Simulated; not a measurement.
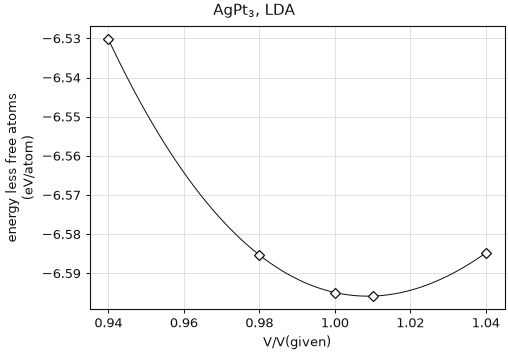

Figure. Energy less free atoms against V/V(given) for AgPt₃, space group Pm-3m (No. 221).

V(given) is 14.83 Å³/atom.

A third-order Birch–Murnaghan fit gives V0 = 14.96 Å³/atom, B0 = 262 GPa and B′ = 5.2. The energy less free atoms is −6.5302 eV/atom at V/V(given) 0.94 and −6.5848 eV/atom at 1.04; the lowest computed point is at V/V(given) 1.01 (−6.5958 eV/atom), and no other minimum shows among the points.

Calculation: periodic Kohn-Sham DFT of a crystal at fixed atoms, scaled to the stated factor times the given cell, energy less spherical unpolarised free atoms. Level: LDA.

- method: all-electron LAPW
- relativity: scalar
- k mesh: 9×9×9
- occupations: Fermi–Dirac
- smearing width: 0.08 eV
- basis error target: 0.5 (meV/atom)
- nucleus: Gaussian

The given structure:
```cif
data_structure
_symmetry_space_group_name_H-M 'P 1'
_symmetry_Int_Tables_number 1
_cell_length_a 3.9000
_cell_length_b 3.9000
_cell_length_c 3.9000
_cell_angle_alpha 90.000
_cell_angle_beta 90.000
_cell_angle_gamma 90.000
_cell_volume 59.32
loop_
_atom_site_label
_atom_site_type_symbol
_atom_site_fract_x
_atom_site_fract_y
_atom_site_fract_z
_atom_site_occupancy
Ag1 Ag 0.00000 0.00000 0.00000 1
Pt1 Pt 0.00000 0.50000 0.50000 1
Pt2 Pt 0.50000 0.00000 0.50000 1
Pt3 Pt 0.50000 0.50000 0.00000 1
```

Note: no spin-orbit coupling on heavy atoms.

Time and hardware: 5 timed runs behind this (inputs of 4 atoms) took 2.2 to 4.3 min of wall time each (median 3.1 min), on one thread of AMD EPYC 7R43 (Zen 3). Launch command: `dft run input.yaml --threads 1 --pin off --max-ram 4096MiB --backend cpu --events-out ev --progress --plain --runs-dir out`. The hosts were shared with other jobs. The program was a development build.
